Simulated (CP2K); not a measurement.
## Energy of Br along an even scaling of the cell

System: Br (I4/mmm, 1 atom in the cell).
Method: Kohn-Sham DFT of a periodic cell, PBE, GTH-PBE with UZH-TZVP basis, no spin polarisation (CP2K 2026.2).

The 6 runs differ only in the geometry, by an even scaling of the cell at fixed fractional positions. The structure derives from a Materials Project entry.

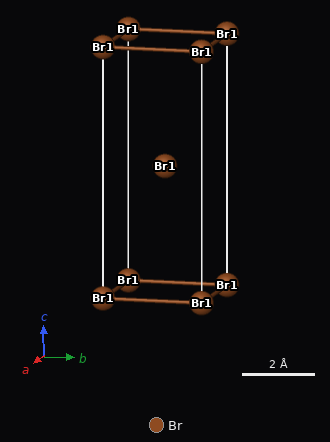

Figure 1. The structure of run 4 (ball-and-stick view of the cell 2 times as large as that of the calculation, set on its symmetry axes, seen slightly off an axis; atoms are numbered from 1 in the order of the input).

### Input of run 4
```
&GLOBAL
  PROJECT br_eos
  RUN_TYPE ENERGY_FORCE
  PRINT_LEVEL LOW
&END GLOBAL
&FORCE_EVAL
  METHOD QS
  STRESS_TENSOR ANALYTICAL
  &DFT
    BASIS_SET_FILE_NAME BASIS_MOLOPT_UZH
    POTENTIAL_FILE_NAME POTENTIAL_UZH
    WFN_RESTART_FILE_NAME previous-RESTART.kp
    &MGRID
      CUTOFF 450
      REL_CUTOFF 60
      NGRIDS 4
    &END MGRID
    &QS
      METHOD GPW
      EPS_DEFAULT 1.0E-10
    &END QS
    &KPOINTS
      SCHEME MONKHORST-PACK 13 13 13
      GAMMA_CENTERED T
      SYMMETRY T
      SYMMETRY_BACKEND SPGLIB
    &END KPOINTS
    &SCF
      SCF_GUESS RESTART
      EPS_SCF 1.0E-6
      MAX_SCF 100
      ADDED_MOS 8
      CHOLESKY OFF
      EPS_EIGVAL 1.0E-7
      &DIAGONALIZATION ON
        ALGORITHM STANDARD
      &END DIAGONALIZATION
      &MIXING ON
        METHOD BROYDEN_MIXING
        ALPHA 0.4
        BETA 1.5
        NBUFFER 8
      &END MIXING
      &SMEAR ON
        METHOD FERMI_DIRAC
        ELECTRONIC_TEMPERATURE [K] 580.226
      &END SMEAR
    &END SCF
    &XC
      &XC_FUNCTIONAL PBE
      &END XC_FUNCTIONAL
    &END XC
    &PRINT
      &KPOINTS ON
      &END KPOINTS
      &MULLIKEN ON
      &END MULLIKEN
      &MO ON
        ENERGIES T
        OCCUPATION_NUMBERS T
        &EACH
          QS_SCF 0
        &END EACH
        ADD_LAST NUMERIC
      &END MO
    &END PRINT
  &END DFT
  &SUBSYS
    &CELL
      ABC 4.1322184444 4.1322184445 4.1322184444
      ALPHA_BETA_GAMMA 139.4205436073 139.4205436070 58.7341865108
      PERIODIC XYZ
    &END CELL
    &COORD
      SCALED
      Br  0.0000000000 0.0000000000 0.0000000000
    &END COORD
    &KIND Br
      BASIS_SET TZVP-MOLOPT-PBE-GTH-q7
      POTENTIAL GTH-PBE-q7
    &END KIND
    &PRINT
      &ATOMIC_COORDINATES ON
      &END ATOMIC_COORDINATES
      &CELL ON
      &END CELL
    &END PRINT
  &END SUBSYS
  &PRINT
    &FORCES ON
    &END FORCES
    &STRESS_TENSOR ON
    &END STRESS_TENSOR
  &END PRINT
&END FORCE_EVAL
```

Command:
```bash
OMP_NUM_THREADS=1 cp2k.psmp -i br_eos.inp -o br_eos.out
```

Run 2 has the same physical settings and fractional positions; its lattice vectors (Å) are:
```
   4.049552    0.000000    0.000000
   2.101755    3.461430    0.000000
  -3.075653   -1.730715    1.985914
```

### Results, with one run withheld

| run | volume per atom (Å³) | free energy per atom, from the lowest run given (meV) | pressure (GPa) |
| --- | --- | --- | --- |
| 1 | 27.257 | 40.97 | 4.59 |
| 2 | 27.837 | ? | ? |
| 3 | 28.417 | 15.30 | 2.58 |
| 4 | 29.577 | 2.56 | 1.00 |
| 5 | 30.157 | 0.15 | 0.34 |
| 6 | 30.737 | 0.00 | −0.25 |

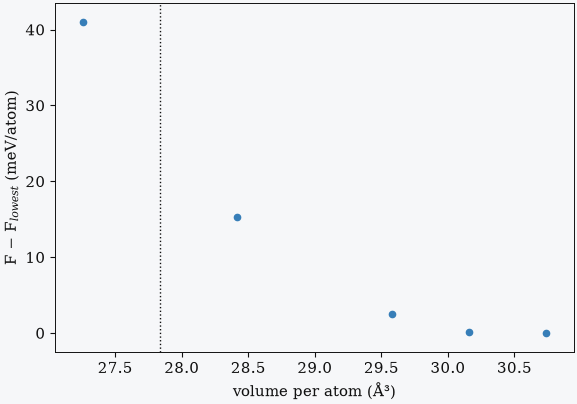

Figure 2. Free energy per atom of the runs given; the dotted line marks run 2.

What should run 2 give?

A cubic polynomial in V^(−2/3) (the Birch–Murnaghan form), fitted to the 5 runs given, misses them by under 0.01 meV per atom. With x = V^(−2/3) − 0.10550 Å⁻², it reads F = 5.6258 + 3876.8 x + 6.5711e+05 x² + 3.8054e+06 x³ (meV per atom). At run 2 it gives 26.32 meV per atom, and the run itself gives 26.32. The slope of the fit gives a pressure −dF/dV of 3.53 GPa there, and the run prints 3.53 GPa. The fit has its minimum at 30.486 Å³ per atom, where V d²F/dV² gives 30.5 GPa. Cell shape and fractional positions are held, so this is the stiffness under even scaling; the relaxed bulk modulus wasn't computed and can be far lower in a crystal of layers, chains or molecules like this one.

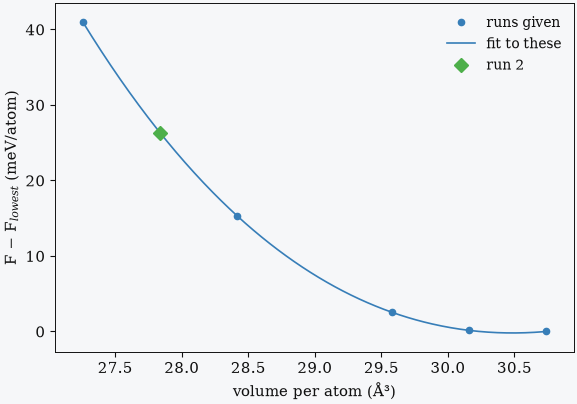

Figure 3. The fit and the withheld run.

### Some lines of the output (run 2)
```
[...]
 CELL| Volume [angstrom^3]:                                            27.837027
 CELL_REF| Volume [angstrom^3]:                                        27.837027
                        Smear method:                                FERMI_DIRAC
  Step     Update method      Time    Convergence         Total energy    Change
  Fermi energy:                                                 0.09528514533636
  Total energy:                                               -13.40648960471761
  Total energy (extrapolated to T->0):                        -13.40640780569760
 MO| E(Fermi):            0.095285 a.u.          2.592841 eV
 MO| Band gap:            0.485376 a.u.         13.207757 eV
 MO| Band gap:            0.470555 a.u.         12.804459 eV
 MO| Band gap:            0.462654 a.u.         12.589453 eV
```

Notes: The cell holds an odd number of electrons but the run has no spin polarisation.

Cost: 6 timed runs behind this (PBE single point) needed 10 to 11 s of wall time each (median 10 s), on one thread of Arm Neoverse V1. The hosts were shared with other jobs.
